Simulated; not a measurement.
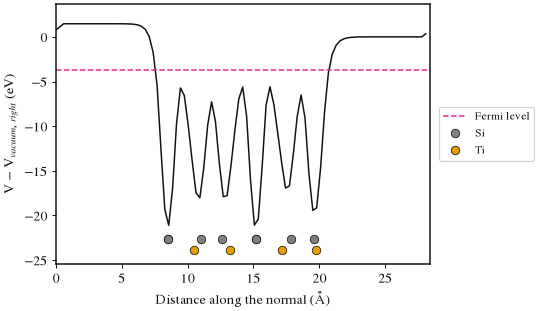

Plane-averaged electrostatic potential energy of an electron across the slab; circles at the bottom mark the heights of the atoms (positions after relaxation).

This input was run:

```
crystal:
  lattice:
    - [3.5170496077, 0.0, 0.0]
    - [0.0, 3.5556151843, 0.0]
    - [0.0, 0.0, 28.382891045]
  atoms:
    - { symbol: Si, position: [0.0, 0.25, 0.2994761875] }
    - { symbol: Si, position: [0.5, 0.75, 0.2997397362] }
    - { symbol: Ti, position: [0.5, 0.25, 0.3689841548] }
    - { symbol: Si, position: [0.0, 0.75, 0.3889698836] }
    - { symbol: Si, position: [0.0, 0.25, 0.4453920619] }
    - { symbol: Ti, position: [0.5, 0.75, 0.4653777907] }
    - { symbol: Si, position: [0.5, 0.25, 0.5346222093] }
    - { symbol: Si, position: [0.0, 0.75, 0.534885758] }
    - { symbol: Ti, position: [0.0, 0.25, 0.6041301766] }
    - { symbol: Si, position: [0.5, 0.75, 0.6241159054] }
    - { symbol: Si, position: [0.5, 0.25, 0.6805380837] }
    - { symbol: Ti, position: [0.0, 0.75, 0.7005238125] }
basis:
  ecutwfc: 420
kpoints:
  mp_grid: { grid: [8, 8, 1] }
hamiltonian:
  xc: pbesol
scf:
  occupations: { method: gaussian, width: 0.1 }
output:
  forces: true
  eigenvalues: true
  write_density: true
  write_potential: true
  elf: true
  volumetric_format: npy
relax:
  adjacent_minimum: "off"
  f_tol: 0.03
  max_steps: 70
  constraints: [{ sites: [0, 1, 2, 3, 4, 5] }]
efield:
  axis: 3
  dipole_correction: true
  ramp_width: 0.04
```

Command:
```bash
dft run input.yaml --threads 1 --pin off --max-ram 2560MiB --backend cpu --events-out ev --progress --plain --runs-dir out
```

> What is the work function?

The work function is 3.73 eV at the right face and 5.20 eV at the left.

> How thick are slab and vacuum?

The outermost atoms are 11.2 Å apart, which leaves 17.1 Å of vacuum in a cell 28.4 Å high.

> Do the two faces differ, and what does that say about the slab's dipole?

The vacuum level is 1.47 eV higher at the left than at the right, so the slab carries a dipole along its normal; the ramp in the vacuum, at or near the edge of the plot, is the dipole correction that keeps each side flat.

Time and hardware: a run of the PBEsol relaxation behind this (12 atoms in its input) took 4.1 min of wall time on one thread of Intel Xeon Platinum 8375C (Ice Lake), with a peak memory of 0.75 GiB. The host was shared with other jobs. The program was a development build.
